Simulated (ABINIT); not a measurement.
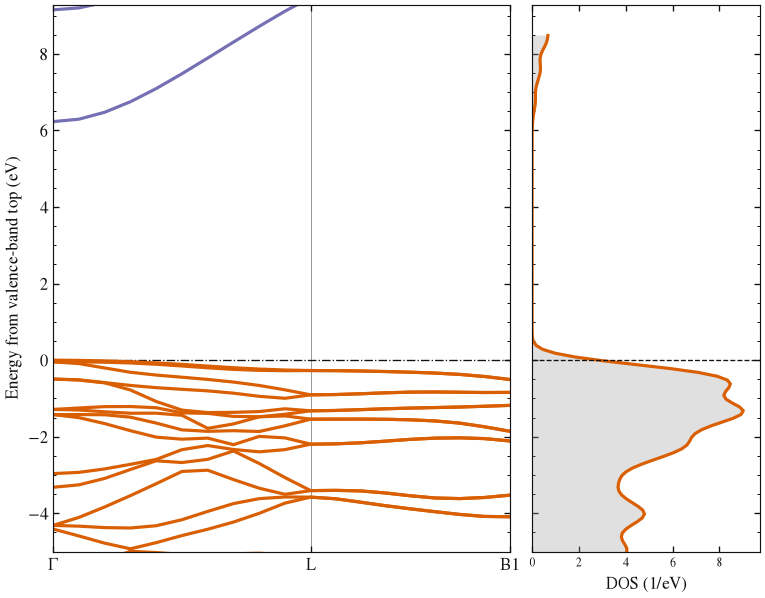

What does this figure show?

Band structure and density of states of corundum-type Al2O3, space group R-3c, 10 atoms in the primitive cell (a = 4.760 Å, c = 12.996 Å (hexagonal axes)). ABINIT 10.8.3 (patched build); PW91, JTH PAW PBE v2.0, no spin polarisation, no spin-orbit coupling, 7×7×7 k mesh, 626 eV cutoff. Energies are counted from the top of the valence band. The DOS curve is built from the levels of the k mesh with Gaussians 0.55 eV wide, which also blur the band edges; ripples of that width can come from the mesh.

An insulator. The gap along this path is 6.23 eV and direct: both edges lie at Γ. The top valence level at Γ is a single band, not degenerate (spin aside). The next level lies only 0.04 eV lower.

The PAW data sets were made with another functional. LDA, GGA and most meta-GGA functionals understate gaps. The cell is at 6 GPa in this functional. In reduced coordinates of the cell that was run, L is (0.5, 0, 0) and B1 is (0.5, 0.234, −0.234).

The PW91 band structure behind this (10 atoms in its input) took 3 min (wall time) on one thread of Intel Xeon 6975P-C (Granite Rapids). Launch command: `abinit run.abi > log 2>&1`. The host was shared with other jobs, which can slow a run.
